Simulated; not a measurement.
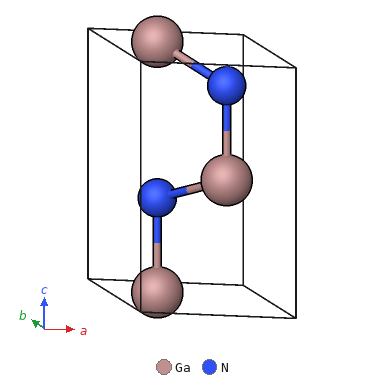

System: GaN, space group P6_3mc (No. 186). The picture shows the cell.

Starting cell:
```
CELL_PARAMETERS angstrom
3.21843 0.00000 0.00000
-1.60921 2.78724 0.00000
0.00000 0.00000 5.24303
ATOMIC_POSITIONS crystal
Ga 0.33333 0.66667 0.99913
Ga 0.66667 0.33333 0.49913
N 0.33333 0.66667 0.37587
N 0.66667 0.33333 0.87587
```

Method: one atom of a crystal moved along a line, all else fixed, by plane-wave density functional theory with PAW datasets, free energies less that of the undisturbed cell; scalar-relativistic. Level: PBE, no spin polarisation.

- wave cutoff: 420 eV
- k mesh: 12×12×6
- occupations: Gaussian
- smearing width: 0.05 eV
- k shift: (0, 0, 0) (mesh steps)
- start: relaxed
- moved atom: 3
- direction: (−0.818, −0.4723, 0.3285) (Cartesian unit vector)

Describe the result: the energy change and force along the direction (sum over moved atoms) against displacement. The displacement takes the values −0.30, −0.24, −0.18, −0.12, −0.06, 0.00, 0.12, 0.18, 0.24, 0.30 Å.

The energy rises on both sides of the starting structure, which is therefore a minimum along this path. The energy change is 0.3630 eV/cell at displacement −0.30 Å and 0.9345 eV/cell at 0.30 Å; the lowest computed point is at displacement 0.00 Å (0.0000 eV/cell). The force along the direction (sum over moved atoms) falls from 1.85 eV/Å at displacement −0.30 Å to −7.82 eV/Å at 0.30 Å, and changes sign near 0.00 Å. The harmonic force constant k (E = k x²/2 near the start) is 12.8 eV/Å².

```json
{"displacement (Å)": "-0.30", "energy change (eV/cell)": "0.3630", "force along the direction (sum over moved atoms) (eV/Å)": "1.85"}
{"displacement (Å)": "-0.24", "energy change (eV/cell)": "0.2552", "force along the direction (sum over moved atoms) (eV/Å)": "1.73"}
{"displacement (Å)": "-0.18", "energy change (eV/cell)": "0.1575", "force along the direction (sum over moved atoms) (eV/Å)": "1.51"}
{"displacement (Å)": "-0.12", "energy change (eV/cell)": "0.0768", "force along the direction (sum over moved atoms) (eV/Å)": "1.16"}
{"displacement (Å)": "-0.06", "energy change (eV/cell)": "0.0211", "force along the direction (sum over moved atoms) (eV/Å)": "0.67"}
{"displacement (Å)": "0.00", "energy change (eV/cell)": "0.0000", "force along the direction (sum over moved atoms) (eV/Å)": "0.00"}
{"displacement (Å)": "0.12", "energy change (eV/cell)": "0.1114", "force along the direction (sum over moved atoms) (eV/Å)": "-2.03"}
{"displacement (Å)": "0.18", "energy change (eV/cell)": "0.2759", "force along the direction (sum over moved atoms) (eV/Å)": "-3.51"}
{"displacement (Å)": "0.24", "energy change (eV/cell)": "0.5410", "force along the direction (sum over moved atoms) (eV/Å)": "-5.40"}
{"displacement (Å)": "0.30", "energy change (eV/cell)": "0.9345", "force along the direction (sum over moved atoms) (eV/Å)": "-7.82"}
```

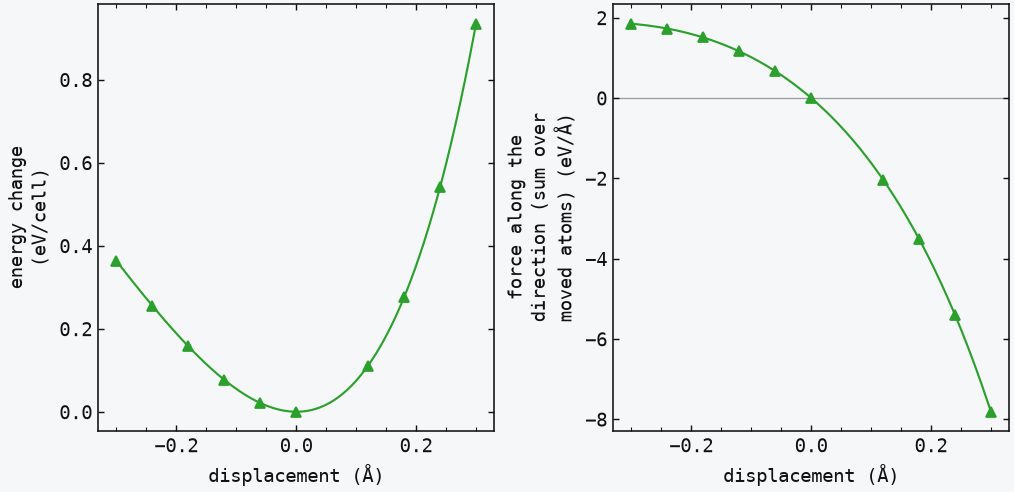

Run times: 9 of the runs behind this (PBE single point; inputs of 4 atoms) needed 2.7 to 14 s of wall time each (median 10 s), on 1 to 2 threads of Arm Neoverse V2 or Intel Xeon 6975P-C (Granite Rapids). Launch command of the longest: `dft run input.yaml --threads 1 --pin off --max-ram 2560MiB --backend cpu --events-out ev --progress --plain --runs-dir out`. The hosts were shared, and the program was a development build.
